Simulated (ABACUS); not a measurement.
## InP: geometry relaxation (part 2 of 2)

The same run, continued: InP (2 atoms in the cell); Kohn-Sham DFT of a periodic cell, rPW86PBE, GBRV ultrasoft 1.5 PBE, no spin polarisation (ABACUS 3.10.1); cutoff 544.23 eV, 6×6×6 k-mesh, fermi-dirac of 0.05 eV. The structure derives from an entry of the Crystallography Open Database.

Geometry of the input (Å; fractional positions):
```
-2.9305  0.0000  2.9305
0.0000  2.9305  2.9305
-2.9305  2.9305  0.0000
In 0.0000  0.0000  0.0000
P  0.2500  0.2500  0.2500
```

**What the program printed, continued**
```
 Density error is 0.000150931256565
                          Error Threshold = 4.83407947479e-05
----------------------------------------------------------
     Energy           Rydberg                 eV
----------------------------------------------------------
 E_KohnSham     -149.3879839195      -2032.5277940369
 E_Harris       -149.4424762888      -2033.2692007573
 E_Fermi        0.5453805261         7.4202827326
----------------------------------------------------------

 PW ALGORITHM --------------- ION=   1  ELEC=   5--------------------------------

 Density error is 1.75554664594e-05
                          Error Threshold = 8.38506980914e-07
----------------------------------------------------------
     Energy           Rydberg                 eV
----------------------------------------------------------
 E_KohnSham     -149.3880127077      -2032.5281857217
 E_Harris       -149.4185694884      -2032.9439320510
 E_Fermi        0.5445644405         7.4091793196
----------------------------------------------------------

 PW ALGORITHM --------------- ION=   1  ELEC=   6--------------------------------

 Density error is 2.8364509915e-07
                          Error Threshold = 9.7530369219e-08
----------------------------------------------------------
     Energy           Rydberg                 eV
----------------------------------------------------------
 E_KohnSham     -149.3880168770      -2032.5282424473
 E_Harris       -149.3834273134      -2032.4657982313
 E_Fermi        0.5444447524         7.4075508791
----------------------------------------------------------

 PW ALGORITHM --------------- ION=   1  ELEC=   7--------------------------------

 Density error is 9.99833657185e-09
                          Error Threshold = 1.57580610639e-09
----------------------------------------------------------
     Energy           Rydberg                 eV
----------------------------------------------------------
 E_KohnSham     -149.3880169778      -2032.5282438189
 E_KS(sigma->0) -149.3880163056      -2032.5282346725
 E_Harris       -149.3874596139      -2032.5206604934
 E_band         -3.7948765009        -51.6319436185
 E_one_elec     -55.7283998416       -758.2237782677
 E_Hartree      40.1998086443        546.9464560720
 E_xc           -44.1390202394       -600.5421793932
 E_Ewald        -89.7204041966       -1220.7087239370
 E_entropy(-TS) -0.0000013445        -0.0000182929
 E_descf        0.0000000000         0.0000000000
 E_exx          0.0000000000         0.0000000000
 E_Fermi        0.5444898280         7.4081641633
----------------------------------------------------------

 charge density convergence is achieved
 final etot is -2032.5282438 eV
 EFERMI = 7.4081641633 eV

 STATE ENERGY(eV) AND OCCUPATIONS    NSPIN == 1
[... levels at 4 further k points ...]

------------------------------------------------------------------------------------------
 TOTAL-FORCE (eV/Angstrom)
------------------------------------------------------------------------------------------
                       In1         0.0000000000         0.0000000000         0.0000000000
                        P1         0.0000000000         0.0000000000         0.0000000000
------------------------------------------------------------------------------------------

----------------------------------------------------------------
 TOTAL-STRESS (KBAR)
----------------------------------------------------------------
        52.7476793732         0.0000000000         0.0000000000
         0.0000000000        52.7476793732         0.0000000000
         0.0000000000         0.0000000000        52.7476793732
----------------------------------------------------------------
 TOTAL-PRESSURE: 52.747679 KBAR

 Largest gradient in force is 0.000000 eV/A.
 Threshold is 0.020000 eV/A.

 Largest gradient in stress is 52.747679 kbar.
 Threshold is 0.500000 kbar.

 Relaxation is not converged yet!
DIRECT COORDINATES
    atom                   x                   y                   z     mag                  vx                  vy                  vz
taud_In1            0.0000000000        0.0000000000        0.0000000000  0.0000        0.0000000000        0.0000000000        0.0000000000
taud_P1            0.2500000000        0.2500000000        0.2500000000  0.0000        0.0000000000        0.0000000000        0.0000000000

                          Volume (Bohr^3) = 383.653174
                             Volume (A^3) = 56.851467

 Lattice vectors: (Cartesian coordinate: in unit of a_0)
            -0.520714           +0.000000           +0.520714
            +0.000000           +0.520714           +0.520714
            -0.520714           +0.520714           +0.000000
 Reciprocal vectors: (Cartesian coordinate: in unit of 2 pi/a_0)
            -0.960221           -0.960221           +0.960221
            +0.960221           +0.960221           +0.960221
            -0.960221           +0.960221           -0.960221

 -------------------------------------------
 STEP OF RELAXATION : 2
 -------------------------------------------

[... set-up of the moved cell ...]

 PW ALGORITHM --------------- ION=   2  ELEC=   1--------------------------------
 Notice: Threshold on eigenvalues was too large.
 hsover_error=0.180000 > DRHO=0.006037
 Origin diag ethr = 0.010000
 New diag ethr = 0.000034

 Density error is 0.005671669827
                          Error Threshold = 0.000033537111
----------------------------------------------------------
     Energy           Rydberg                 eV
----------------------------------------------------------
 E_KohnSham     -149.3904292655      -2032.5610646762
 E_Harris       -149.6587294224      -2036.2114755847
 E_Fermi        0.4242371743         5.7720428743
----------------------------------------------------------

[... 4 further cycles ...]
 PW ALGORITHM --------------- ION=   2  ELEC=   6--------------------------------

 Density error is 0.000000001854
                          Error Threshold = 0.000000000069
----------------------------------------------------------
     Energy           Rydberg                 eV
----------------------------------------------------------
 E_KohnSham     -149.3919804441      -2032.5821695449
 E_KS(sigma->0) -149.3919382295      -2032.5815951853
 E_Harris       -149.3921038695      -2032.5838488325
 E_band         -5.3972464547        -73.4333052938
 E_one_elec     -61.3518533808       -834.7347888392
 E_Hartree      42.1306870160        573.2174040717
 E_xc           -44.0193544315       -598.9140425496
 E_Ewald        -86.1513752186       -1172.1495935085
 E_entropy(-TS) -0.0000844293        -0.0011487193
 E_descf        0.0000000000         0.0000000000
 E_exx          0.0000000000         0.0000000000
 E_Fermi        0.4149260395         5.6453583855
----------------------------------------------------------

 charge density convergence is achieved
 final etot is -2032.58216954491 eV
 EFERMI = 5.64535838548 eV

 STATE ENERGY(eV) AND OCCUPATIONS    NSPIN == 1
[... levels at 4 further k points ...]

------------------------------------------------------------------------------------------
 TOTAL-FORCE (eV/Angstrom)
------------------------------------------------------------------------------------------
                       In1         0.0000000000         0.0000000000         0.0000000000
                        P1         0.0000000000         0.0000000000         0.0000000000
------------------------------------------------------------------------------------------

----------------------------------------------------------------
 TOTAL-STRESS (KBAR)
----------------------------------------------------------------
       -17.0709256859         0.0000000000         0.0000000000
        -0.0000000000       -17.0709256859         0.0000000000
         0.0000000000         0.0000000000       -17.0709256859
----------------------------------------------------------------
 TOTAL-PRESSURE: -17.070926 KBAR

 Largest gradient in force is 0.000000 eV/A.
 Threshold is 0.020000 eV/A.

 Largest gradient in stress is 17.070926 kbar.
 Threshold is 0.500000 kbar.

 Relaxation is not converged yet!
DIRECT COORDINATES
    atom                   x                   y                   z     mag                  vx                  vy                  vz
taud_In1            0.0000000000        0.0000000000        0.0000000000  0.0000        0.0000000000        0.0000000000        0.0000000000
taud_P1            0.2500000000        0.2500000000        0.2500000000  0.0000        0.0000000000        0.0000000000        0.0000000000

                          Volume (Bohr^3) = 369.156238
                             Volume (A^3) = 54.703245

 Lattice vectors: (Cartesian coordinate: in unit of a_0)
            -0.514071           +0.000000           +0.514071
            -0.000000           +0.514071           +0.514071
            -0.514071           +0.514071           -0.000000
 Reciprocal vectors: (Cartesian coordinate: in unit of 2 pi/a_0)
            -0.972629           -0.972629           +0.972629
            +0.972629           +0.972629           +0.972629
            -0.972629           +0.972629           -0.972629

 -------------------------------------------
 STEP OF RELAXATION : 3
 -------------------------------------------

[... set-up of the moved cell ...]

 PW ALGORITHM --------------- ION=   3  ELEC=   1--------------------------------
 Notice: Threshold on eigenvalues was too large.
 hsover_error=0.180000 > DRHO=0.009247
 Origin diag ethr = 0.010000
 New diag ethr = 0.000051

 Density error is 0.009932388356
                          Error Threshold = 0.000051373978
----------------------------------------------------------
     Energy           Rydberg                 eV
----------------------------------------------------------
 E_KohnSham     -149.3901016942      -2032.5566078401
 E_Harris       -149.0505501572      -2027.9367721729
 E_Fermi        0.4425654363         6.0214116716
----------------------------------------------------------

[... 4 further cycles ...]
 PW ALGORITHM --------------- ION=   3  ELEC=   6--------------------------------

 Density error is 0.000000001130
                          Error Threshold = 0.000000000114
----------------------------------------------------------
     Energy           Rydberg                 eV
----------------------------------------------------------
 E_KohnSham     -149.3928442969      -2032.5939228641
 E_KS(sigma->0) -149.3928197470      -2032.5935888461
 E_Harris       -149.3928556165      -2032.5940768757
 E_band         -4.9077269091        -66.7730501923
 E_one_elec     -59.5923076209       -810.7949406131
 E_Hartree      41.5198059155        564.9059403048
 E_xc           -44.0556319023       -599.4076228615
 E_Ewald        -87.2646615894       -1187.2966316582
 E_entropy(-TS) -0.0000490997        -0.0006680362
 E_descf        0.0000000000         0.0000000000
 E_exx          0.0000000000         0.0000000000
 E_Fermi        0.4527088055         6.1594192901
----------------------------------------------------------

 charge density convergence is achieved
 final etot is -2032.59392286413 eV
 EFERMI = 6.15941929009 eV

 STATE ENERGY(eV) AND OCCUPATIONS    NSPIN == 1
 1/4 kpoint (Cartesian) = 0.00000 0.00000 0.00000 (1459 pws)
       1      -8.065408       0.009259
       2      -8.065408       0.009259
       3      -8.065408       0.009259
       4      -7.953874       0.009259
       5      -7.953874       0.009259
       6      -4.954828       0.009259
       7       6.036237       0.008533
       8       6.036237       0.008533
       9       6.036237       0.008533
      10       6.216362       0.002246
      11      10.106437       0.000000
      12      10.106437       0.000000
      13      10.106437       0.000000

 2/4 kpoint (Cartesian) = -0.16210 0.16210 0.16210 (1432 pws)
       1      -8.086766       0.074074
       2      -8.056226       0.074074
       3      -8.056226       0.074074
       4      -7.953298       0.074074
       5      -7.953298       0.074074
       6      -4.682509       0.074074
       7       3.861423       0.074074
       8       5.771162       0.074043
       9       5.771162       0.074043
      10       7.488675       0.000000
      11      10.378168       0.000000
      12      10.501953       0.000000
      13      10.501953       0.000000

 3/4 kpoint (Cartesian) = -0.32421 0.32421 0.32421 (1441 pws)
       1      -8.127913       0.074074
       2      -8.041729       0.074074
       3      -8.041729       0.074074
       4      -7.948608       0.074074
       5      -7.948608       0.074074
       6      -3.988958       0.074074
       7       1.723467       0.074074
       8       5.352093       0.074074
       9       5.352093       0.074074
      10       7.438793       0.000000
      11      10.856302       0.000000
      12      10.856302       0.000000
      13      11.971371       0.000000

 4/4 kpoint (Cartesian) = -0.48631 0.48631 0.48631 (1458 pws)
       1      -8.147843       0.037037
       2      -8.036797       0.037037
       3      -8.036797       0.037037
       4      -7.943933       0.037037
       5      -7.943933       0.037037
       6      -3.493888       0.037037
       7       0.710221       0.037037
       8       5.177156       0.037037
       9       5.177156       0.037037
      10       7.300072       0.000000
      11      10.834059       0.000000
      12      10.834059       0.000000
      13      12.894706       0.000000

------------------------------------------------------------------------------------------
 TOTAL-FORCE (eV/Angstrom)
------------------------------------------------------------------------------------------
                       In1         0.0000000000         0.0000000000         0.0000000000
                        P1         0.0000000000         0.0000000000         0.0000000000
------------------------------------------------------------------------------------------

----------------------------------------------------------------
 TOTAL-STRESS (KBAR)
----------------------------------------------------------------
         0.1186337122         0.0000000000         0.0000000000
         0.0000000000         0.1186337122        -0.0000000000
         0.0000000000         0.0000000000         0.1186337122
----------------------------------------------------------------
 TOTAL-PRESSURE: 0.118634 KBAR

 Largest gradient in force is 0.000000 eV/A.
 Threshold is 0.020000 eV/A.

 Largest gradient in stress is 0.118634 kbar.
 Threshold is 0.500000 kbar.

 Relaxation is converged!

 --------------------------------------------
 !FINAL_ETOT_IS -2032.5939228641304908 eV
 --------------------------------------------
```

**Trajectory as extended XYZ (Å, eV, eV/Å), 3 frames, from step=0 to step=2**
```
2
Lattice="-2.9305 0.0000 2.9305 0.0000 2.9305 2.9305 -2.9305 2.9305 0.0000" Properties=species:S:1:pos:R:3:forces:R:3 step=0 energy=-2032.52824 pressure_GPa=5.27
In    0.0000    0.0000    0.0000    0.0000   0.0000   0.0000
P    -1.4652    1.4652    1.4652    0.0000   0.0000   0.0000
2
Lattice="-3.0519 0.0000 3.0519 0.0000 3.0519 3.0519 -3.0519 3.0519 0.0000" Properties=species:S:1:pos:R:3:forces:R:3 step=1 energy=-2032.58217 pressure_GPa=-1.71
In    0.0000    0.0000    0.0000    0.0000   0.0000   0.0000
P    -1.5260    1.5260    1.5260    0.0000   0.0000   0.0000
2
Lattice="-3.0130 0.0000 3.0130 -0.0000 3.0130 3.0130 -3.0130 3.0130 -0.0000" Properties=species:S:1:pos:R:3:forces:R:3 step=2 energy=-2032.59392 pressure_GPa=0.01
In    0.0000    0.0000    0.0000    0.0000   0.0000   0.0000
P    -1.5065    1.5065    1.5065    0.0000   0.0000   0.0000
```

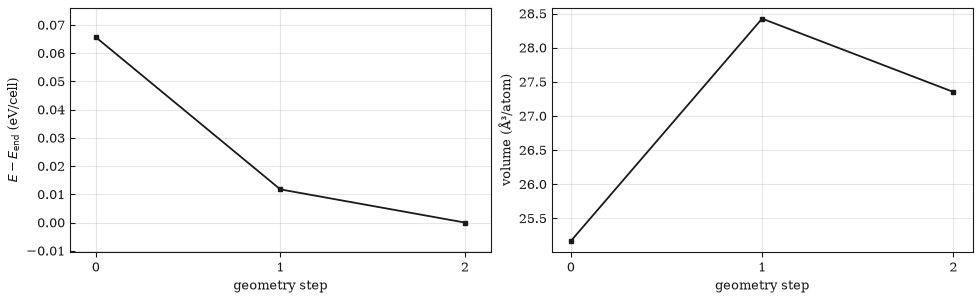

Fig. 1: Progress of the relaxation, step by step (steps are counted from 0).

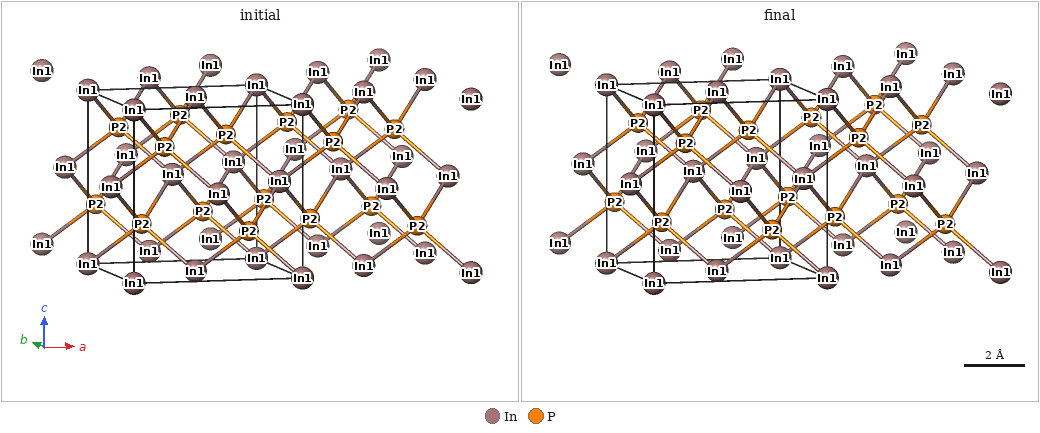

Fig. 2: Before (left) and after (right) the relaxation, at one scale (ball-and-stick view of the cell 4 times as large as that of the calculation, set on its symmetry axes, repeated 2 × 2 × 1, seen slightly off an axis). The atoms keep their places relative to the cell (all moves are under 0.005 Å). Cell: a = b = c 5.861 → 6.026 Å (+2.8 %). Volume +8.7 %. Among the contacts that change: In1–P2 2.538 → 2.609 Å. The space group stays F-43m (No. 216). After 2 geometry steps the energy has fallen by 65.7 meV per cell of the calculation. All forces vanish by symmetry, so only the cell relaxes. Pressure: 5.27 GPa at the start and 0.01 GPa at the end. (Atoms are counted from 1 in the order of the input.)

Launch command: `OMP_NUM_THREADS=1 mpirun -np 4 abacus > log`.
